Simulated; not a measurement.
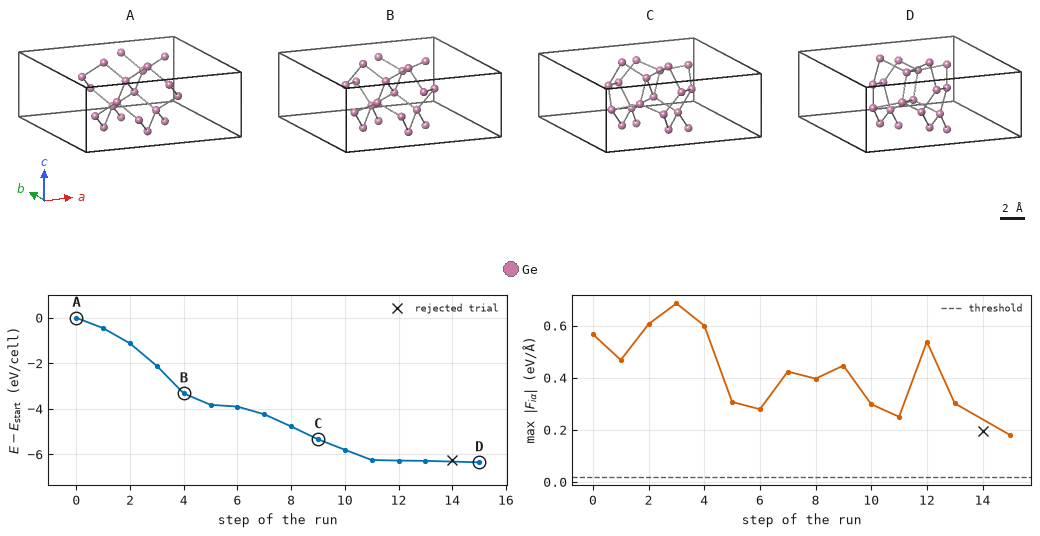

Frames of a relaxation of a wire of composition Ge, marked on the history of the run. Style: ball-and-stick. Shown: the cell of the calculation, with the vacuum cut short, slightly off an axis.

Case: wire along [0 0 1], 16 atoms a period.

Level of theory: DFT PBE, scalar-relativistic, plane waves, PAW. Set-up: plane-wave cutoff 420 eV; k-point mesh 1 × 1 × 10; occupations gaussian; smearing width 0.05 eV; collinear spin; cell relaxed at fixed a, b, alpha, beta, gamma; force threshold 0.02 eV/Å; at most 45 steps.

Describe the path.

The run was cut off at its time limit before it had confirmed the relaxation, so the last structure need not be the relaxed one. The energy falls by 6.349 eV per cell of the calculation in 14 accepted moves (15 points after the start). Largest force component: 0.57 eV/Å at the start, 0.18 eV/Å at the end. The line search rejected the trial step at point 14 of the run, counted from 0. The largest moves relative to the centre of the atoms, 1.27 Å, are those of Ge atoms. Along the periodic axis the drawn cell goes c 5.761 → 5.790 Å (+0.5 %). Near-neighbour distances that change, for instance: Ge–Ge 4.074 → 2.528 Å, Ge–Ge 4.074 → 2.651 Å, Ge–Ge 2.495 → 3.197 Å, Ge–Ge 2.495 → 2.650 Å. New bonds form, among them: Ge–Ge (4.07 → 2.65 Å). Among the angles between lasting bonds that change: Ge–Ge–Ge 109.5° → 79.5°, Ge–Ge–Ge 109.5° → 79.6°, Ge–Ge–Ge 109.5° → 133.2°. The program noted that the starting moments weren't kept. From step 0 to 4: Ge atoms move most (0.77 Å), energy −3.322 eV per cell of the calculation. From step 4 to 9: Ge atoms move most (0.68 Å), energy −2.014 eV per cell of the calculation. From step 9 to 15: Ge atoms move most (0.51 Å), energy −1.013 eV per cell of the calculation.

```csv
step,"E − E(0), meV/atom","largest force component, eV/Å",note
0,0.00,0.5668,
1,-28.26,0.4684,
2,-70.28,0.6067,
3,-132.20,0.6857,
4,-207.63,0.6004,
5,-238.79,0.3073,
6,-243.62,0.2794,
7,-264.82,0.4240,
8,-298.21,0.3969,
9,-333.50,0.4470,
10,-362.25,0.2985,
11,-390.37,0.2507,
12,-391.94,0.5388,
13,-392.64,0.3021,
14,-389.28,0.1968,rejected
15,-396.79,0.1797,
```

The PBE cell relaxation behind this (16 atoms in its input) was stopped at its time limit after 64 min of wall time on 4 threads of Intel Xeon at 2.5 GHz (Skylake/Cascade Lake), with a peak memory of 5.1 GiB. The command was `dft run input.yaml --threads 4 --pin off --max-ram 11264MiB --backend cpu --events-out ev --progress --plain --runs-dir out`. The host was shared, so the time is rough. The program was a development build.
